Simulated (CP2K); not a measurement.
## CSO: 6 runs along one coordinate

System: CSO (3 atoms in the cell).
Method: Kohn-Sham DFT of a periodic cell, PBE, GTH-PBE with UZH-TZVP basis, no spin polarisation (CP2K 2026.2).

The 6 runs differ only in the geometry, by an even scaling of the cell at fixed fractional positions. The structure derives from a Materials Project entry.

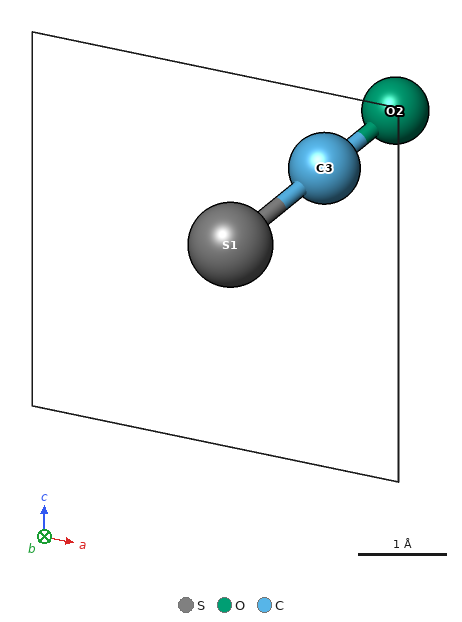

Figure 1. The structure of run 4 (ball-and-stick view of the cell of the calculation, along the b axis; atoms are numbered from 1 in the order of the input).

### Input of run 4
```
&GLOBAL
  PROJECT cso_eos
  RUN_TYPE ENERGY_FORCE
  PRINT_LEVEL LOW
&END GLOBAL
&FORCE_EVAL
  METHOD QS
  STRESS_TENSOR ANALYTICAL
  &DFT
    BASIS_SET_FILE_NAME BASIS_MOLOPT_UZH
    POTENTIAL_FILE_NAME POTENTIAL_UZH
    WFN_RESTART_FILE_NAME previous-RESTART.kp
    &MGRID
      CUTOFF 600
      REL_CUTOFF 60
      NGRIDS 5
    &END MGRID
    &QS
      METHOD GPW
      EPS_DEFAULT 1.0E-10
    &END QS
    &KPOINTS
      SCHEME MONKHORST-PACK 7 7 7
      GAMMA_CENTERED T
      SYMMETRY T
      SYMMETRY_BACKEND SPGLIB
    &END KPOINTS
    &SCF
      SCF_GUESS RESTART
      EPS_SCF 1.0E-6
      MAX_SCF 100
      ADDED_MOS 12
      CHOLESKY OFF
      EPS_EIGVAL 1.0E-7
      &DIAGONALIZATION ON
        ALGORITHM STANDARD
      &END DIAGONALIZATION
      &MIXING ON
        METHOD BROYDEN_MIXING
        ALPHA 0.4
        BETA 1.5
        NBUFFER 8
      &END MIXING
      &SMEAR ON
        METHOD FERMI_DIRAC
        ELECTRONIC_TEMPERATURE 580.23
      &END SMEAR
    &END SCF
    &XC
      &XC_FUNCTIONAL
        &GGA_X_PBE
        &END GGA_X_PBE
        &GGA_C_PBE
        &END GGA_C_PBE
      &END XC_FUNCTIONAL
    &END XC
    &PRINT
      &KPOINTS ON
      &END KPOINTS
      &MULLIKEN ON
      &END MULLIKEN
      &MO ON
        ENERGIES T
        OCCUPATION_NUMBERS T
        &EACH
          QS_SCF 0
        &END EACH
        ADD_LAST NUMERIC
      &END MO
    &END PRINT
  &END DFT
  &SUBSYS
    &CELL
      A 4.3368716613 0.0000000000 0.0000000000
      B -0.7333992965 4.2744100502 0.0000000000
      C -0.7333992965 -0.8699523700 4.1849449402
      PERIODIC XYZ
    &END CELL
    &COORD
      SCALED
      S   0.5410040000 0.5410040000 0.5410040000
      O   0.9914930000 0.9914930000 0.9914930000
      C   0.7977030000 0.7977030000 0.7977030000
    &END COORD
    &KIND S
      BASIS_SET TZVP-MOLOPT-PBE-GTH-q6
      POTENTIAL GTH-PBE-q6
    &END KIND
    &KIND O
      BASIS_SET TZVP-MOLOPT-PBE-GTH-q6
      POTENTIAL GTH-PBE-q6
    &END KIND
    &KIND C
      BASIS_SET TZVP-MOLOPT-PBE-GTH-q4
      POTENTIAL GTH-PBE-q4
    &END KIND
    &PRINT
      &ATOMIC_COORDINATES ON
      &END ATOMIC_COORDINATES
      &CELL ON
      &END CELL
      &SYMMETRY ON
      &END SYMMETRY
    &END PRINT
  &END SUBSYS
  &PRINT
    &FORCES ON
    &END FORCES
    &STRESS_TENSOR ON
    &END STRESS_TENSOR
  &END PRINT
&END FORCE_EVAL
```

Command:
```bash
OMP_NUM_THREADS=1 cp2k.psmp -i cso_eos.inp -o cso_eos.out
```

Lattice vectors (Å) and fractional positions of run 4:
```
   4.336872    0.000000    0.000000
  -0.733399    4.274410    0.000000
  -0.733399   -0.869952    4.184945
S   0.541004  0.541004  0.541004
O   0.991493  0.991493  0.991493
C   0.797703  0.797703  0.797703
```

Run 3 differs from it as follows:
```diff
-      A 4.3368716613 0.0000000000 0.0000000000
-      B -0.7333992965 4.2744100502 0.0000000000
-      C -0.7333992965 -0.8699523700 4.1849449402
+      A 4.2794228881 0.0000000000 0.0000000000
+      B -0.7236842546 4.2177886806 0.0000000000
+      C -0.7236842546 -0.8584284651 4.1295086785
```

### Results, with one run withheld

| run | volume per atom (Å³) | free energy per atom, from the lowest run given (meV) | pressure (GPa) | gap on the mesh (eV) |
| --- | --- | --- | --- | --- |
| 1 | 23.831 | 28.94 | 5.33 | 5.12 |
| 2 | 24.338 | 14.71 | 3.69 | 5.07 |
| 3 | 24.845 | ? | ? | ? |
| 4 | 25.860 | 0.00 | −0.39 | 4.89 |
| 5 | 26.367 | 2.67 | −1.51 | 4.84 |
| 6 | 26.874 | 9.08 | −2.53 | 4.78 |

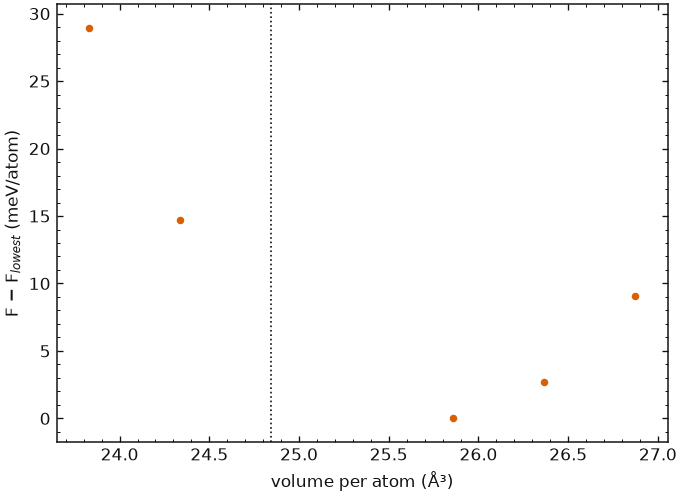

Figure 2. Free energy per atom of the runs given; the dotted line marks run 3.

Estimate the energy of run 3 from the others.

A cubic polynomial in V^(−2/3) (the Birch–Murnaghan form), fitted to the 5 runs given, misses them by at most 0.13 meV per atom. With x = V^(−2/3) − 0.11570 Å⁻², it reads F = 0.38191 + 1474.9 x + 8.2702e+05 x² − 3.6443e+05 x³ (meV per atom). At run 3 it gives 5.48 meV per atom, and the run itself gives 5.44. The slope of the fit gives a pressure −dF/dV of 2.20 GPa there, and the run prints 2.19 GPa. The fit has its minimum at 25.706 Å³ per atom, where V d²F/dV² gives 60.5 GPa. Cell shape and fractional positions are held, so this is the stiffness under even scaling; the relaxed bulk modulus wasn't computed and can be far lower in a crystal of layers, chains or molecules like this one. The gap on the mesh goes, without turning, from 5.12 eV in run 1 to 4.78 eV in run 6; run 3 has 5.01 eV. These are gaps of this functional on this mesh, which can miss the band edges; they aren't the measured gap.

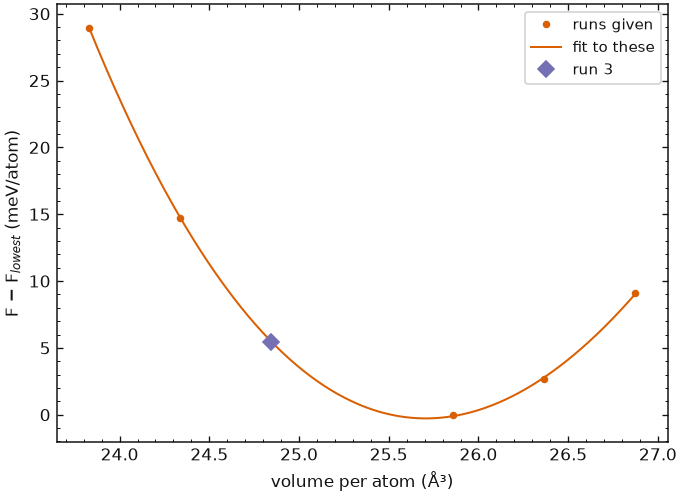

Figure 3. The fit and the withheld run.

### Some lines of the output (run 3)
```
[...]
 MO| Band gap:            0.221004 a.u.          6.013821 eV
 MO| Band gap:            0.206669 a.u.          5.623749 eV
 MO| Band gap:            0.193488 a.u.          5.265075 eV
 MO| Band gap:            0.191319 a.u.          5.206060 eV
 MO| Band gap:            0.203147 a.u.          5.527908 eV
 MO| Band gap:            0.218703 a.u.          5.951216 eV
 MO| Band gap:            0.225964 a.u.          6.148807 eV
 MO| Band gap:            0.198876 a.u.          5.411686 eV
 MO| Band gap:            0.191596 a.u.          5.213602 eV
 MO| Band gap:            0.193003 a.u.          5.251885 eV
 MO| Band gap:            0.202783 a.u.          5.518002 eV
 MO| Band gap:            0.212040 a.u.          5.769903 eV
 MO| Band gap:            0.213315 a.u.          5.804592 eV
 MO| Band gap:            0.190376 a.u.          5.180395 eV
```

Cost: 6 timed runs behind this (PBE single point; inputs of 3 atoms) took 11 to 13 s of wall time each (median 11 s), on one thread of Arm Neoverse V1. The hosts were shared with other jobs, which can slow a run.
